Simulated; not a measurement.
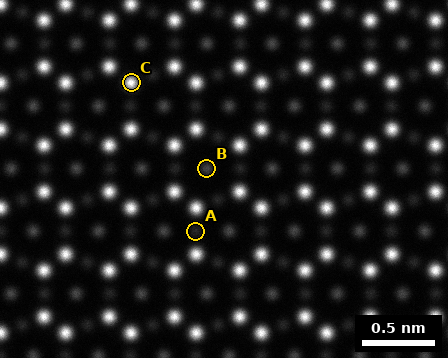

HAADF-like image of ZrAl$_{2}$ (P6_3/mmc, No. 194) along [100]. The image is simulated as a sum over atoms of Z^1.8, blurred by a 0.76 Å probe (no channelling). The probe carries 15 % of its weight in a tail 2.5 times as wide. Shot noise was added. Atomic positions: the end point of a relaxation with DFT PBE, scalar-relativistic, plane waves, PAW.

Which atoms make up the marked columns?

Answer. A: Al (1 Al per 5.29 Å along the beam; about 15 % of the brightest peak). B: Al (2 Al per 5.29 Å along the beam; about 25 % of the brightest peak). C: Zr (1 Zr per 5.29 Å along the beam; the brightest kind). Brightness is counted from the darkest point of the image.

The PBE cell relaxation behind this (12 atoms in its input) took 2.4 min of wall time on one thread (processor not recorded). The program was a development build.
